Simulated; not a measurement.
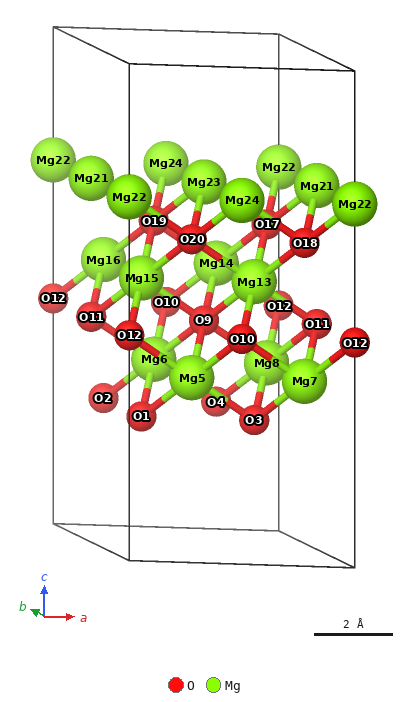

*The starting structure (ball-and-stick view of the cell of the calculation, with the vacuum cut short, seen slightly off an axis; atoms are numbered from 1 in the order of the input). An atom can appear more than once, as a periodic image.*

MgO: geometry relaxation (part 1 of 4)

The run: geometry relaxation of MgO (slab, 24 atoms in the cell). Method and program: DFT PBE+D3(BJ), scalar-relativistic, plane waves, PAW, no spin polarisation.

The structure derives from an entry of the Crystallography Open Database. The input holds or restrains some coordinates. It belongs to a series of runs on one base structure; here: clean slab, lower planes held. Figures and captions count atoms from 1; the log counts them from 0 in places.

### Output
```
Engine: dft, aarch64-unknown-linux-gnu
Pseudopotentials: kind: paw
Pseudopotential: O, paw, valence charge 6, recommended cutoff 420 eV (normal), O.paw
Pseudopotential: Mg, paw, valence charge 10, recommended cutoff 420 eV (normal), Mg.paw
Functional definition: PBE
  parameter kappa = 0.804
  parameter beta = 0.06672455060314922
  exchange = pbe_x(kappa = kappa, mu = beta*pi^2/3)
  correlation = pbe_c(beta = beta)
Crystal: 24 atoms, lattice volume = 676.896 Å³
Basis set: ecut = 420 eV, 13201 PW (Γ), exchange–correlation on 80×80×300 points (8 copies of the dense FFT grid, shifted against one another)
Bands: 120, of which v1, the nominal top of the filled ones, is band 96 counted from 1 (95 counted from 0)
Symmetry: 24 space group operations
Space group: P3m1 (ITA 156), of the structure as read, at distance tolerance 8.8e-5 Å
k-points: 3 of 9 (time reversal used)
Non-local potential: O, projectors of the file, l = 0: 2, l = 1: 2, l = 2: 1
Non-local potential: Mg, projectors of the file, l = 0: 3, l = 1: 2, l = 2: 1
PAW form: soft (Blöchl's): semilocal exchange-correlation on the pseudo side does not see the compensation charge
PAW one-centre angular grid: O, 110 points (default); XC on 64 Gauss nodes
PAW one-centre angular grid: Mg, 110 points (default); XC on 64 Gauss nodes
Initial density: superposition of atomic densities (neutral atoms: chi_scale 0, normalization atom), corrected by the library's trained network
Initial wavefunctions: pseudopotential atomic-orbital guess
Functional: x = pbe(κ = 0.804, μ = 0.2195149727645171), c = pbe(β = 0.06672455060314922)
SCF iter   1: F=—  HF=-29912.987578 eV  |F-HF|=—  |Δ(HF+E_count)|=         —  Δρ=1.38e-2  dr2=1.82e1  ethr=1.77e-3  p=0.822 e·Å  D=2.20e-1 V/Å  ΔV_dip=-4.85 eV  dr2_dipole=8.79e0  V_vac-E_F(+/−)=4.91/9.75 eV  ⟨swp⟩=9.7  Hψ=1815  notcnv=0  defer=42
efield: sawtooth ramp at fractional position 0.9800 (placed from the atoms, in the widest stretch of the axis that holds none; the zero of the levels goes with the place), width 0.0400; the density the first Hamiltonian is built on has a dipole p = 0.822 e·Å; the dipole correction subtracts the counter field D = 2.20e-1 V/Å, which shifts the + side's vacuum level by -4.85 eV against the − side's; the planar-averaged density in the ramp window peaks in size at 3.4e-5 e/Å³
preconditioner: auto → LDOS  [insulator: Δε(μ)=0.256 eV  Ē_g=12.883 eV  σ=0.050 eV  W_gap=0.55  n_scr=122 (ndim 8)  ℏωp=14.0 eV  f_vac=0.577  D(μ)=29.40/eV (n_scr^D=252)  ε∞_Penn≈2.2  β→1.0]
SCF iter   2: F=—  HF=-29912.686573 eV  |F-HF|=—  |Δ(HF+E_count)|=   3.01e-1  Δρ=8.66e-3  dr2=5.72e0  ethr=1.77e-3  p=0.864 e·Å  D=2.31e-1 V/Å  ΔV_dip=-5.10 eV  dr2_dipole=2.78e0  V_vac-E_F(+/−)=4.90/10.00 eV  ⟨swp⟩=2.0  Hψ=436  notcnv=0  defer=46
SCF iter   3: F=—  HF=-29912.970280 eV  |F-HF|=—  |Δ(HF+E_count)|=   2.84e-1  Δρ=8.72e-3  dr2=5.55e0  ethr=1.77e-3  p=1.061 e·Å  D=2.84e-1 V/Å  ΔV_dip=-6.26 eV  dr2_dipole=2.84e0  V_vac-E_F(+/−)=3.86/10.12 eV  ⟨swp⟩=2.3  Hψ=346  notcnv=0  defer=46
SCF iter   4: F=—  HF=-29912.730488 eV  |F-HF|=—  |Δ(HF+E_count)|=   2.40e-1  Δρ=8.69e-3  dr2=5.08e0  ethr=1.77e-3  p=0.958 e·Å  D=2.56e-1 V/Å  ΔV_dip=-5.65 eV  dr2_dipole=2.45e0  V_vac-E_F(+/−)=4.44/10.10 eV  ⟨swp⟩=1.7  Hψ=417  notcnv=0  defer=46
SCF iter   5: F=—  HF=-29912.609041 eV  |F-HF|=—  |Δ(HF+E_count)|=   1.21e-1  Δρ=6.90e-3  dr2=3.17e0  ethr=1.77e-3  p=0.925 e·Å  D=2.47e-1 V/Å  ΔV_dip=-5.46 eV  dr2_dipole=1.53e0  V_vac-E_F(+/−)=4.62/10.08 eV  ⟨swp⟩=1.0  Hψ=314  notcnv=0  defer=46
SCF iter   6: F=—  HF=-29912.630516 eV  |F-HF|=—  |Δ(HF+E_count)|=   2.15e-2  Δρ=8.10e-3  dr2=4.46e0  ethr=1.65e-3  p=0.937 e·Å  D=2.51e-1 V/Å  ΔV_dip=-5.53 eV  dr2_dipole=2.16e0  V_vac-E_F(+/−)=4.55/10.08 eV  ⟨swp⟩=1.3  Hψ=315  notcnv=0  defer=46
SCF iter   7: F=—  HF=-29912.652273 eV  |F-HF|=—  |Δ(HF+E_count)|=   2.18e-2  Δρ=7.95e-3  dr2=4.66e0  ethr=1.65e-3  p=0.940 e·Å  D=2.51e-1 V/Å  ΔV_dip=-5.54 eV  dr2_dipole=2.28e0  V_vac-E_F(+/−)=4.55/10.10 eV  ⟨swp⟩=1.7  Hψ=379  notcnv=0  defer=46
SCF iter   8: F=—  HF=-29912.677408 eV  |F-HF|=—  |Δ(HF+E_count)|=   2.51e-2  Δρ=8.29e-3  dr2=4.89e0  ethr=1.65e-3  p=0.942 e·Å  D=2.52e-1 V/Å  ΔV_dip=-5.56 eV  dr2_dipole=2.37e0  V_vac-E_F(+/−)=4.54/10.09 eV  ⟨swp⟩=1.7  Hψ=386  notcnv=0  defer=46
SCF iter   9: F=—  HF=-29912.734609 eV  |F-HF|=—  |Δ(HF+E_count)|=   5.72e-2  Δρ=8.22e-3  dr2=5.04e0  ethr=1.65e-3  p=0.959 e·Å  D=2.56e-1 V/Å  ΔV_dip=-5.66 eV  dr2_dipole=2.45e0  V_vac-E_F(+/−)=4.44/10.10 eV  ⟨swp⟩=1.7  Hψ=316  notcnv=0  defer=46
SCF iter  10: F=—  HF=-29912.700081 eV  |F-HF|=—  |Δ(HF+E_count)|=   3.45e-2  Δρ=8.25e-3  dr2=4.96e0  ethr=1.65e-3  p=0.951 e·Å  D=2.54e-1 V/Å  ΔV_dip=-5.61 eV  dr2_dipole=2.40e0  V_vac-E_F(+/−)=4.48/10.10 eV  ⟨swp⟩=1.7  Hψ=334  notcnv=0  defer=46
SCF iter  11: F=—  HF=-29912.688141 eV  |F-HF|=—  |Δ(HF+E_count)|=   1.19e-2  Δρ=8.42e-3  dr2=4.95e0  ethr=1.65e-3  p=0.946 e·Å  D=2.53e-1 V/Å  ΔV_dip=-5.58 eV  dr2_dipole=2.40e0  V_vac-E_F(+/−)=4.49/10.07 eV  ⟨swp⟩=1.7  Hψ=319  notcnv=0  defer=46
SCF iter  12: F=—  HF=-29912.606912 eV  |F-HF|=—  |Δ(HF+E_count)|=   8.12e-2  Δρ=6.71e-3  dr2=2.97e0  ethr=1.65e-3  p=0.920 e·Å  D=2.46e-1 V/Å  ΔV_dip=-5.43 eV  dr2_dipole=1.43e0  V_vac-E_F(+/−)=4.64/10.07 eV  ⟨swp⟩=1.7  Hψ=360  notcnv=0  defer=46
SCF iter  13: F=—  HF=-29912.602696 eV  |F-HF|=—  |Δ(HF+E_count)|=   4.22e-3  Δρ=5.36e-3  dr2=2.33e0  ethr=1.55e-3  p=0.890 e·Å  D=2.38e-1 V/Å  ΔV_dip=-5.25 eV  dr2_dipole=1.14e0  V_vac-E_F(+/−)=4.78/10.03 eV  ⟨swp⟩=1.7  Hψ=483  notcnv=0  defer=46
SCF iter  14: F=—  HF=-29912.582965 eV  |F-HF|=—  |Δ(HF+E_count)|=   1.97e-2  Δρ=1.04e-3  dr2=3.27e-2  ethr=1.21e-3  p=0.906 e·Å  D=2.42e-1 V/Å  ΔV_dip=-5.35 eV  dr2_dipole=1.35e-2  V_vac-E_F(+/−)=4.72/10.06 eV  ⟨swp⟩=1.7  Hψ=319  notcnv=0  defer=46
SCF iter  15: F=—  HF=-29912.585463 eV  |F-HF|=—  |Δ(HF+E_count)|=   2.50e-3  Δρ=3.28e-3  dr2=6.86e-1  ethr=1.71e-5  p=0.912 e·Å  D=2.44e-1 V/Å  ΔV_dip=-5.38 eV  dr2_dipole=3.26e-1  V_vac-E_F(+/−)=4.69/10.07 eV  ⟨swp⟩=2.0  Hψ=362  notcnv=0  defer=46
SCF iter  16: F=—  HF=-29912.583334 eV  |F-HF|=—  |Δ(HF+E_count)|=   2.13e-3  Δρ=2.27e-3  dr2=3.24e-1  ethr=1.71e-5  p=0.911 e·Å  D=2.43e-1 V/Å  ΔV_dip=-5.37 eV  dr2_dipole=1.54e-1  V_vac-E_F(+/−)=4.69/10.06 eV  ⟨swp⟩=1.3  Hψ=315  notcnv=0  defer=46
SCF iter  17: F=—  HF=-29912.581890 eV  |F-HF|=—  |Δ(HF+E_count)|=   1.44e-3  Δρ=1.09e-3  dr2=7.56e-2  ethr=1.71e-5  p=0.910 e·Å  D=2.43e-1 V/Å  ΔV_dip=-5.37 eV  dr2_dipole=3.61e-2  V_vac-E_F(+/−)=4.69/10.06 eV  ⟨swp⟩=1.0  Hψ=314  notcnv=0  defer=46
SCF iter  18: F=—  HF=-29912.581616 eV  |F-HF|=—  |Δ(HF+E_count)|=   2.74e-4  Δρ=5.28e-4  dr2=2.15e-2  ethr=1.71e-5  p=0.908 e·Å  D=2.43e-1 V/Å  ΔV_dip=-5.36 eV  dr2_dipole=1.05e-2  V_vac-E_F(+/−)=4.69/10.05 eV  ⟨swp⟩=1.0  Hψ=314  notcnv=0  defer=46
SCF iter  19: F=—  HF=-29912.581678 eV  |F-HF|=—  |Δ(HF+E_count)|=   6.14e-5  Δρ=3.96e-5  dr2=6.37e-6  ethr=1.17e-8  p=0.909 e·Å  D=2.43e-1 V/Å  ΔV_dip=-5.36 eV  dr2_dipole=7.43e-8  V_vac-E_F(+/−)=4.69/10.06 eV  ⟨swp⟩=31.0  Hψ=4648  notcnv=0
SCF iter  20: F=—  HF=-29912.581686 eV  |F-HF|=—  |Δ(HF+E_count)|=   7.96e-6  Δρ=5.41e-5  dr2=1.78e-4  ethr=3.32e-9  p=0.909 e·Å  D=2.43e-1 V/Å  ΔV_dip=-5.36 eV  dr2_dipole=8.72e-5  V_vac-E_F(+/−)=4.69/10.06 eV  ⟨swp⟩=2.0  Hψ=435  notcnv=0  recentre
SCF iter  21: F=-29912.581686 eV  HF=-29912.581684 eV  |F-HF|=2.25e-6  |Δ(HF+E_count)|=   1.94e-6  Δρ=1.44e-5  dr2=9.83e-7  ethr=3.32e-9  p=0.909 e·Å  D=2.43e-1 V/Å  ΔV_dip=-5.36 eV  dr2_dipole=1.19e-8  V_vac-E_F(+/−)=4.69/10.05 eV  ⟨swp⟩=17.3  Hψ=2995  notcnv=0
SCF 1 converged in 21 iterations: F = -29912.581686 eV  dr2 = 9.83e-7
  greatest PAW one-centre occupation: 1.000 electrons in one spin orbital (limit 2), on the Mg atom at site 15 (counted from 0), in its partial waves of l = 0
relax step   1: F+E_penalty+E_count = -29912.58168590 eV  Δ(F+E_penalty+E_count) = +0.000e0 eV  max|allowed force component| = 1.467e0 eV/Å  Δτ_max = 0.0000 Å  (21 SCF iters, dr2 threshold 2.25e-5 eV, accepted)
Initial density: handed on by an earlier stage of this run
Initial wavefunctions: those handed on with the density
iter 1 solved again at ethr=3.00e-4 eV; its pass at ethr=3.10e-3 eV (dr2=5.75e-1 eV) is discarded
SCF iter   1: F=—  HF=-29912.795359 eV  |F-HF|=—  |Δ(HF+E_count)|=         —  Δρ=3.49e-3  dr2=5.72e-1  ethr=3.00e-4  p=0.909 e·Å  D=2.43e-1 V/Å  ΔV_dip=-5.36 eV  dr2_dipole=2.66e-1  V_vac-E_F(+/−)=4.68/10.04 eV  ⟨swp⟩=1.7  Hψ=941  notcnv=0  defer=46
efield: sawtooth ramp at fractional position 0.9800 (handed on by an earlier solve), width 0.0400; the density the first Hamiltonian is built on has a dipole p = 0.909 e·Å; the dipole correction subtracts the counter field D = 2.43e-1 V/Å, which shifts the + side's vacuum level by -5.36 eV against the − side's; the planar-averaged density in the ramp window peaks in size at 7.9e-6 e/Å³
preconditioner: auto → LDOS  [insulator: Δε(μ)=0.066 eV  Ē_g=12.523 eV  σ=0.050 eV  W_gap=0.63  n_scr=122 (ndim 8)  ℏωp=14.0 eV  f_vac=0.578  D(μ)=25.81/eV (n_scr^D=228)  ε∞_Penn≈2.2  β→1.0]
SCF iter   2: F=—  HF=-29912.783187 eV  |F-HF|=—  |Δ(HF+E_count)|=   1.22e-2  Δρ=1.75e-3  dr2=1.36e-1  ethr=2.98e-4  p=0.916 e·Å  D=2.45e-1 V/Å  ΔV_dip=-5.40 eV  dr2_dipole=6.19e-2  V_vac-E_F(+/−)=4.65/10.06 eV  ⟨swp⟩=2.0  Hψ=331  notcnv=0  defer=46
SCF iter   3: F=—  HF=-29912.785559 eV  |F-HF|=—  |Δ(HF+E_count)|=   2.37e-3  Δρ=1.33e-3  dr2=6.33e-2  ethr=7.10e-5  p=0.918 e·Å  D=2.45e-1 V/Å  ΔV_dip=-5.42 eV  dr2_dipole=2.78e-2  V_vac-E_F(+/−)=4.65/10.06 eV  ⟨swp⟩=2.0  Hψ=429  notcnv=0  defer=46
SCF iter   4: F=—  HF=-29912.784091 eV  |F-HF|=—  |Δ(HF+E_count)|=   1.47e-3  Δρ=2.19e-4  dr2=3.48e-3  ethr=3.30e-5  p=0.918 e·Å  D=2.45e-1 V/Å  ΔV_dip=-5.41 eV  dr2_dipole=1.63e-3  V_vac-E_F(+/−)=4.65/10.06 eV  ⟨swp⟩=2.3  Hψ=404  notcnv=0  defer=46
SCF iter   5: F=—  HF=-29912.784013 eV  |F-HF|=—  |Δ(HF+E_count)|=   7.79e-5  Δρ=1.09e-4  dr2=9.36e-5  ethr=5.21e-8  p=0.918 e·Å  D=2.45e-1 V/Å  ΔV_dip=-5.41 eV  dr2_dipole=9.65e-7  V_vac-E_F(+/−)=4.65/10.07 eV  ⟨swp⟩=27.0  Hψ=4529  notcnv=0
SCF iter   6: F=-29912.784039 eV  HF=-29912.784033 eV  |F-HF|=6.17e-6  |Δ(HF+E_count)|=   1.96e-5  Δρ=6.48e-5  dr2=2.75e-5  ethr=4.87e-8  p=0.917 e·Å  D=2.45e-1 V/Å  ΔV_dip=-5.41 eV  dr2_dipole=2.39e-7  V_vac-E_F(+/−)=4.65/10.07 eV  ⟨swp⟩=20.0  Hψ=3839  notcnv=0
SCF 2 converged in 6 iterations: F = -29912.784039 eV  dr2 = 2.75e-5
relax step   2: F+E_penalty+E_count = -29912.78403890 eV  Δ(F+E_penalty+E_count) = -2.024e-1 eV  max|allowed force component| = 8.366e-1 eV/Å  Δτ_max = 0.0368 Å  (6 SCF iters, dr2 threshold 1.00e-4 eV, accepted)
iter 1 solved again at ethr=1.33e-3 eV; its pass at ethr=3.10e-3 eV (dr2=2.55e0 eV) is discarded
```

Time and hardware: a run of the PBE+D3(BJ) relaxation behind this (24 atoms in its input) took 41 s of wall time on 4 threads of Arm Neoverse V2, with a peak memory of 1.2 GiB. The command was `dft run input.yaml --threads 4 --pin off --max-ram 10240MiB --backend cpu --events-out ev --progress --plain --runs-dir out`. The host was shared with other jobs. The program was a development build.
